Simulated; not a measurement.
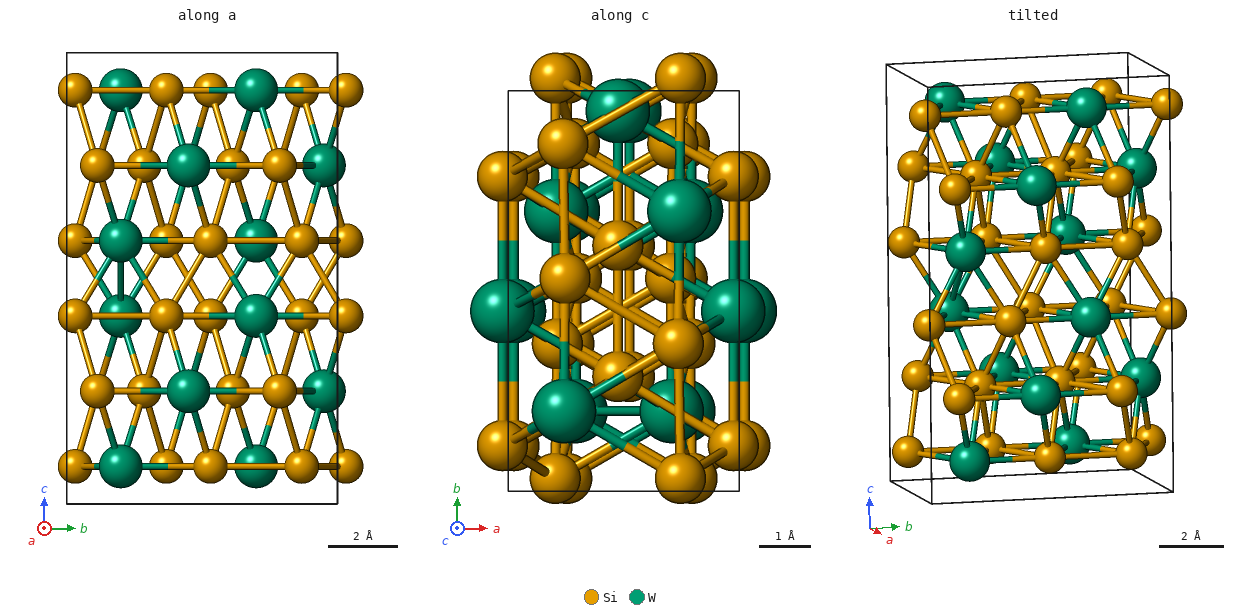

Crystal structure, ball-and-stick style, seen along the a axis, along the c axis and slightly off an axis. The parallelepiped is the conventional unit cell.

It has the composition Si$_{2}$W. The structure has C2 (No. 5) symmetry and a base-centred monoclinic lattice. One cell contains 24 Si, 12 W, 36 atoms in all. Numbers of contacts at bonding distance: Si 10 and W 10 to 11 (mean 10.3). Some metal-metal contacts may not be counted.

Starting structure: a structure listed in the Materials Project. The cell was then strained or its atoms displaced on purpose. The program was used for an electronic-structure calculation on it.

At this level of theory the run's own cell isn't at rest (forces up to 2.3 eV/Å), so its distances can differ from those at equilibrium, the more so the softer the solid.

The r2SCAN single point behind this (18 atoms in its input) took 98 s on 2 threads of Arm Neoverse V2, with a peak memory of 1.6 GiB. The host was shared with other jobs. The program was a development build.
